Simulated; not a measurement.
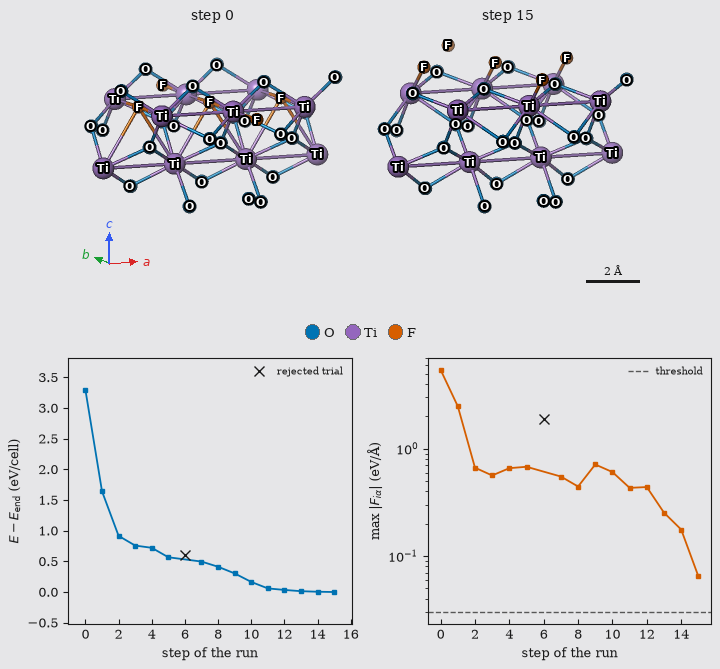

First and last geometry of a constrained relaxation of a slab of composition Ti4O8F (cut from the P4_2/mnm phase), with the history of the run. The picture is a ball-and-stick view of the atoms within 5.0 Å of the atom that moves most (axes of the 3 × 2 repeat of the cell, outlined in the plane, without the vacuum), seen slightly off an axis.

Case: F put at a hollow Ti-Ti site. The slab is the (1 0 0) face of TiO2 with F on it. 6 atoms are held fixed.

All numbers below come from DFT PBEsol, scalar-relativistic, plane waves, PAW.

Input
```yaml
crystal:
  lattice:
    - [2.9389940238, 0.0, 0.0]
    - [0.0, 4.5912476139, 0.0]
    - [0.0, 0.0, 27.6826117198]
  atoms:
    - { symbol: O, position: [0.5, 0.1955612559, 0.3070519533] }
    - { symbol: Ti, position: [0.0, 0.0, 0.3394863984] }
    - { symbol: O, position: [0.5, 0.8044387441, 0.3719208434] }
    - { symbol: O, position: [0.0, 0.3044387441, 0.3899785149] }
    - { symbol: Ti, position: [0.5, 0.5, 0.42241296] }
    - { symbol: O, position: [0.0, 0.6955612559, 0.454847405] }
    - { symbol: O, position: [0.5, 0.1927912846, 0.4742703105] }
    - { symbol: Ti, position: [0.0, 0.0103974764, 0.5065547088] }
    - { symbol: O, position: [0.5, 0.7861443032, 0.5378826597] }
    - { symbol: O, position: [0.0, 0.2639902788, 0.5588351083] }
    - { symbol: Ti, position: [0.5, 0.5218187126, 0.5874381582] }
    - { symbol: O, position: [0.0, 0.6278350139, 0.6229972303] }
    - { symbol: F, position: [0.5, 1.0218187126, 0.5883184215], spin: 1.0 }
basis:
  ecutwfc: 420
kpoints:
  mp_grid: { grid: [9, 6, 1] }
hamiltonian:
  xc: pbesol
scf:
  occupations: { method: gaussian, width: 0.05 }
output:
  forces: true
  eigenvalues: true
  populations: true
  write_density: true
  write_potential: true
  elf: true
  volumetric_format: npy
magnetization:
  spin_polarized: true
relax:
  adjacent_minimum: "off"
  f_tol: 0.03
  max_steps: 70
  constraints: [{ sites: [0, 1, 2, 3, 4, 5] }]
efield:
  axis: 3
  dipole_correction: true
  ramp_width: 0.04
```

Run as
```bash
dft run input.yaml --threads 2 --pin off --max-ram 5120MiB --backend cpu --events-out ev --progress --plain --runs-dir out
```

**Did the run converge, and what did it change?**

The run was cut off at its time limit before it had confirmed the relaxation, so the last structure need not be the relaxed one. The atom that moves furthest is F13 (1.67 Å at 34° to the normal (+c side)). Largest moves by element: F 1.67 Å, O 0.38 Å, Ti 0.24 Å. The lattice vectors keep their values. Among the contacts that change: Ti8–F13 2.699 → 4.003 Å, Ti11–F13 2.296 → 3.504 Å, Ti11–F13 (another image) 2.296 → 1.758 Å, O9–Ti11 1.832 → 2.127 Å. Bonds break, among them: Ti11–F13 (2.30 → 3.50 Å). Among the angles between lasting bonds that change: Ti8–O9–Ti8 95.0° → 100.1°, Ti8–O10–Ti11 131.6° → 134.8°, Ti8–O9–Ti11 131.9° → 129.2°. After 14 accepted moves (15 points after the start) the energy has fallen by 3.293 eV per cell of the calculation. The largest force component goes from 5.4 to 0.065 eV/Å. The line search rejected the trial step at point 6 of the run, counted from 0. The run took 43 min on 2 threads of Intel(R) Xeon(R) Processor @ 2.50GHz (Skylake/Cascade Lake), on a shared host, peak memory 1.1 GiB.

Limits of the set-up: the periodic images lie only 2.9 Å apart, so the values are limited by the cell's size.
